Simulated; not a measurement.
System: Al₂O₃, space group Pnnm, 10 atoms in the cell.

```cif
data_structure
_symmetry_space_group_name_H-M 'P 1'
_symmetry_Int_Tables_number 1
_cell_length_a 4.6138
_cell_length_b 9.5633
_cell_length_c 3.1199
_cell_angle_alpha 90.000
_cell_angle_beta 90.000
_cell_angle_gamma 90.000
_cell_volume 137.66
loop_
_atom_site_label
_atom_site_type_symbol
_atom_site_fract_x
_atom_site_fract_y
_atom_site_fract_z
_atom_site_occupancy
Al1 Al 0.98298 0.82457 0.00000 1
Al2 Al 0.01702 0.17543 0.00000 1
Al3 Al 0.48297 0.67543 0.50000 1
Al4 Al 0.51702 0.32457 0.50000 1
O1 O 0.50000 0.50000 0.50000 1
O2 O 0.12363 0.75305 0.50000 1
O3 O 0.37637 0.25305 0.00000 1
O4 O 0.62364 0.74695 0.00000 1
O5 O 0.00000 0.00000 0.00000 1
O6 O 0.87636 0.24695 0.50000 1
```

revPBE, built-in PAW, no spin polarisation, no spin-orbit coupling, 6×3×9 k mesh, 420 eV cutoff, Fermi-Dirac smearing of 0.05 eV.

What does the calculation give for the electronic structure? The path is Γ–X–S–Y–Γ–Z–U–R–T–Z|Y–T|U–X|S–R.

The material is gapped. The gap along this path is 3.67 eV and direct: both edges lie at Γ. At Y the top valence band lies only 0.02 eV lower. The top valence level at Γ is a single band, not degenerate (spin aside). The next level lies only 0.06 eV lower. The top valence band spans 0.7 eV and the lowest conduction band 4.2 eV. The direct gaps are 6.13 eV at T, 6.17 eV at Y and 8.04 eV at R.

The PAW data sets were made with another functional. LDA, GGA and most meta-GGA functionals understate gaps. The usual form of Al2O3 is corundum. In reduced coordinates of the cell that was run, X is (0, 0, 0.5), S is (0.5, 0, 0.5), Y is (0.5, 0, 0), Z is (0, 0.5, 0), U is (0, 0.5, 0.5), R is (0.5, 0.5, 0.5) and T is (0.5, 0.5, 0).

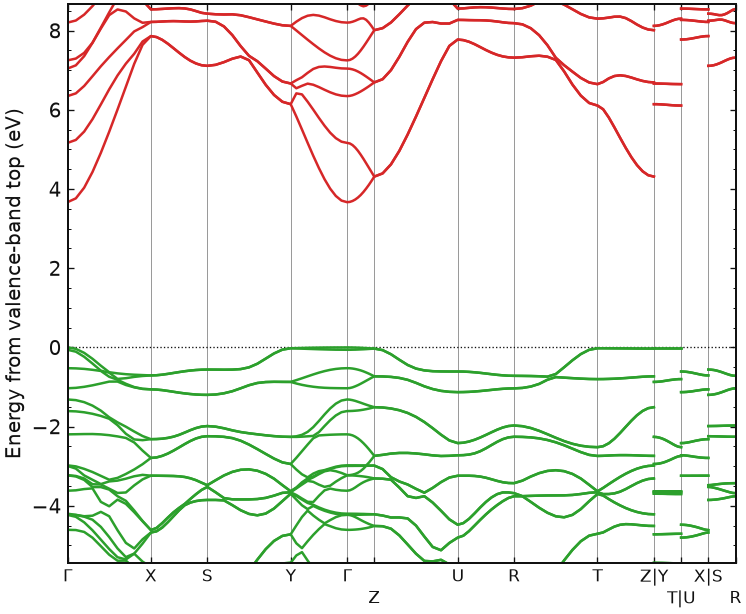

Band structure. Energies are counted from the top of the valence band.

Timing: a run of the revPBE band structure behind this (10 atoms in its input) needed 9.3 s of wall time on 4 threads of Arm Neoverse V2, with a peak memory of 0.63 GiB. The command was `dft run input.yaml --threads 4 --pin off --max-ram 11264MiB --backend cpu --events-out ev --progress --plain --runs-dir out`. The host was shared, and the program was a development build.
